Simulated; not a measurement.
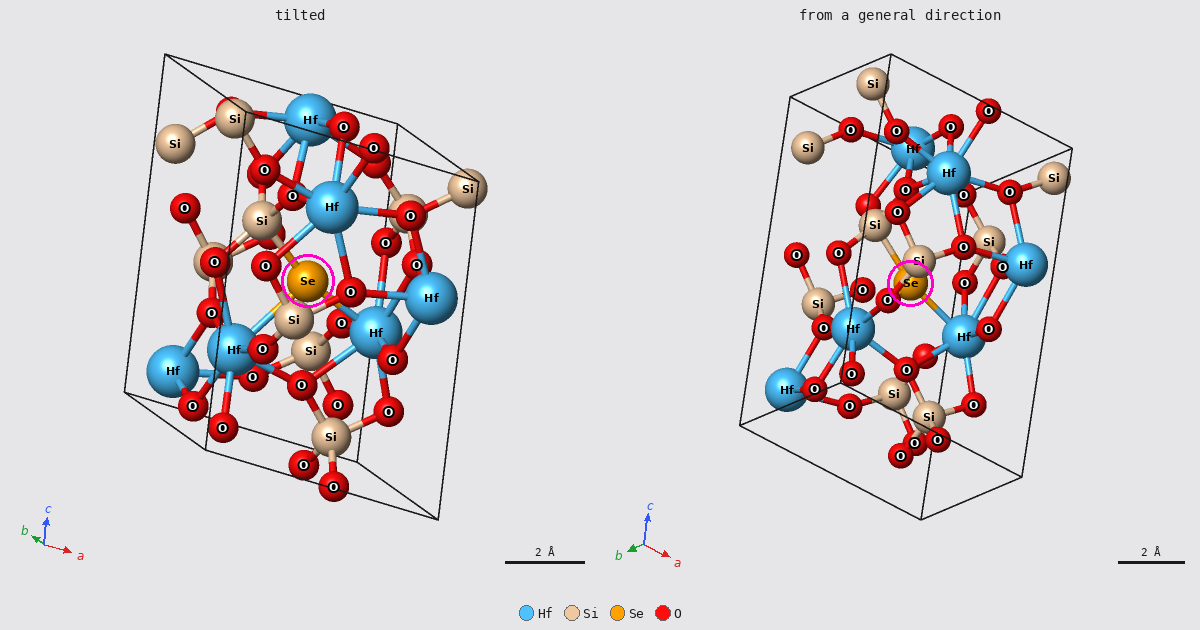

An orthographic ball-and-stick view of the structure, slightly off an axis and from a general direction. The parallelepiped is the supercell. The host is HfSiO₄, in a cell of 36 sites, and the cell is neutral. A ring marks the defect's site.

Describe the defect.

Answer. Selenium on an oxygen site (a substitutional impurity). It is bonded to two Hf and one Si (about 2.4 to 2.6 Å to Hf, 2.1 Å to Si). Some metal-metal contacts may not be counted.

The atoms were relaxed in the host's cell with DFT PBE, scalar-relativistic, plane waves, PAW.

Time and hardware: the PBE relaxation behind this (36 atoms in its input) took 58 s of wall time on 8 threads of Arm Neoverse V1, with a peak memory of 2.3 GiB. The machine was shared, so the time is rough. The program was a development build.
